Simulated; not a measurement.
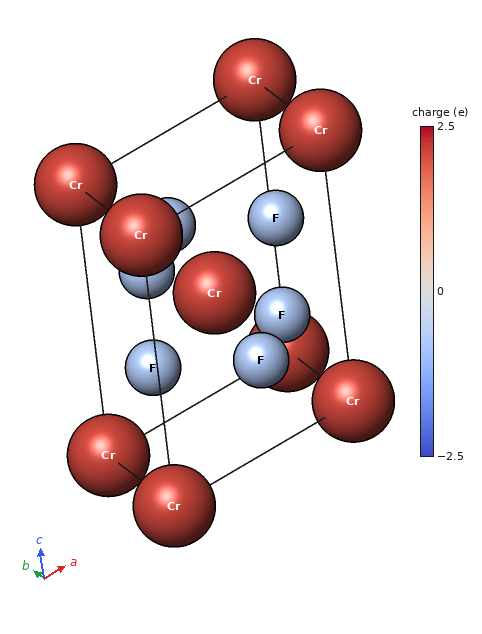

Spheres-only drawing of the structure, looking slightly off an axis. The cell (the run's own, in a reduced setting) is drawn as a box. The atoms of this CrF3 cell are coloured by their Bader charge.

Level of theory and settings: DFT, PAW plane waves, r2SCAN, wavefunction cutoff 500 eV, k-points about 0.31 Å⁻¹ apart, cold smearing of 0.13 eV, collinear spins. The state is antiferromagnetic.

Q: What do the colours say about charge transfer?

A: Most positive: Cr; most negative: F. Charges: about Cr +2.1 e; F -0.7 e.

Origin: a measured structure from the Crystallography Open Database, scaled to 97.4 % of the listed volume; unrelaxed. It went into a calculation with the program.

At this level of theory the cell isn't at rest (compressed, at 6 GPa), so its distances can differ from those at equilibrium, the more so the softer the solid, and its magnetic state may change on relaxation.

Timing: the run behind this (8 atoms in its input) needed 1.8 min (wall time) on one thread (processor not recorded). The program was a development build.
